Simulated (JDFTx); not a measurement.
## NbC: 7 runs along one coordinate

System: NbC (Fm-3m, 2 atoms in the cell).
Method: Kohn-Sham DFT of a periodic cell, PBE, PseudoDojo-SR-PBE-0.5-standard, no spin polarisation (JDFTx 1.7.0 (patched build)).

The 7 runs differ only in the geometry, by an even scaling of the cell at fixed fractional positions. The structure derives from an entry of the Crystallography Open Database.

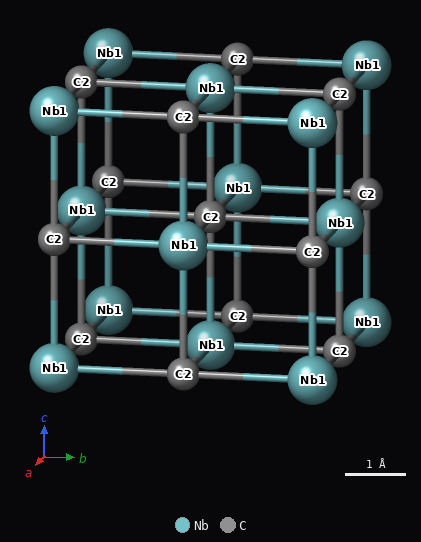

Figure 1. The structure of run 4 (ball-and-stick view of the cell 4 times as large as that of the calculation, set on its symmetry axes, seen slightly off an axis; atoms are numbered from 1 in the order of the input).

### Input of run 4
```
lattice \
    0.0000000000     4.2226875118     4.2226875118 \
    4.2226875118     0.0000000000     4.2226875118 \
    4.2226875118     4.2226875118     0.0000000000
coords-type Lattice
ion Nb     0.0000000000     0.0000000000     0.0000000000 1
ion C      0.5000000000     0.5000000000     0.5000000000 1

ion-species pseudo/Nb.upf
ion-species pseudo/C.upf
elec-cutoff 41
elec-ex-corr gga-PBE
kpoint-folding 10 10 10
elec-smearing Fermi 0.0018374661
elec-n-bands 14
electronic-SCF nIterations 100 energyDiffThreshold 1e-08
electronic-minimize nIterations 30 energyDiffThreshold 1e-7
forces-output-coords Cartesian

dump-name run.$VAR
dump End Ecomponents EigStats BandEigs Kpoints Forces Stress ElecDensity Dtot KEdensity
```

Command:
```bash
jdftx -c 1 -i NbC.in -o NbC.out
```

Lattice vectors (Å) and fractional positions of run 4:
```
   0.000000    2.234550    2.234550
   2.234550    0.000000    2.234550
   2.234550    2.234550    0.000000
Nb  0.000000  0.000000  0.000000
C   0.500000  0.500000  0.500000
```

Run 3 differs from it as follows:
```diff
-    0.0000000000     4.2226875118     4.2226875118 \
-    4.2226875118     0.0000000000     4.2226875118 \
-    4.2226875118     4.2226875118     0.0000000000
+    0.0000000000     4.1943464733     4.1943464733 \
+    4.1943464733     0.0000000000     4.1943464733 \
+    4.1943464733     4.1943464733     0.0000000000
```

### Results, with one run withheld

| run | volume per atom (Å³) | free energy per atom, from the lowest run given (meV) | pressure (GPa) |
| --- | --- | --- | --- |
| 1 | 10.488 | 59.17 | 25.56 |
| 2 | 10.711 | 29.20 | 17.40 |
| 3 | 10.934 | ? | ? |
| 4 | 11.158 | 0.64 | 3.40 |
| 5 | 11.381 | 0.00 | −2.58 |
| 6 | 11.604 | 7.29 | −7.98 |
| 7 | 11.827 | 21.71 | −12.84 |

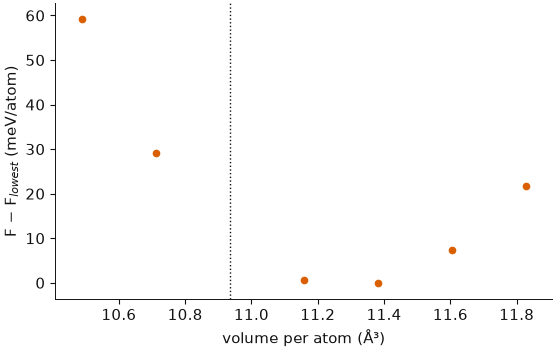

Figure 2. Free energy per atom of the runs given; the dotted line marks run 3.

Fit the runs given and predict run 3.

A cubic polynomial in V^(−2/3) (the Birch–Murnaghan form), fitted to the 6 runs given, misses them by at most 0.02 meV per atom. With x = V^(−2/3) − 0.20003 Å⁻², it reads F = 0.22649 + 1529.3 x + 6.0324e+05 x² + 3.7453e+05 x³ (meV per atom). At run 3 it gives 10.06 meV per atom, and the run itself gives 10.05. The slope of the fit gives a pressure −dF/dV of 10.14 GPa there, and the run prints 10.03 GPa. The two needn't agree exactly: the fit is approximate, and the printed stress is taken on a finite basis. The fit has its minimum at 11.285 Å³ per atom, where V d²F/dV² gives 300 GPa: the bulk modulus at this level, since symmetry fixes the shape and the positions.

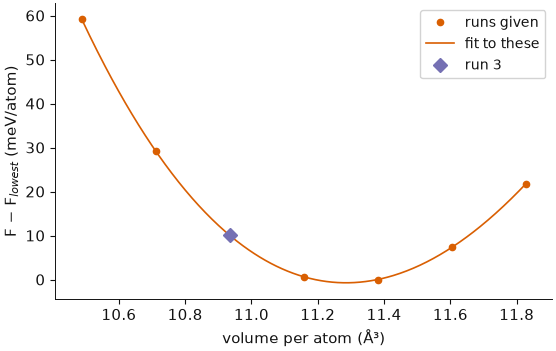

Figure 3. The fit and the withheld run.

### Some lines of the output (run 3)
```
[...]
unit cell volume = 147.578
     Etot =      -63.2161913782996123
        F =      -63.2162925568569278
	HOMO-LUMO gap: +0.010101
	Optical gap  : +0.022369 at state 0 ( [ +0.000000 +0.000000 +0.000000 ] spin 0 )
```

Time and hardware: 7 timed runs behind this (PBE equation of state; inputs of 2 atoms) needed 44 to 47 s of wall time each (median 44 s), on one thread of Arm Neoverse V1. The hosts were shared, so the times are rough.
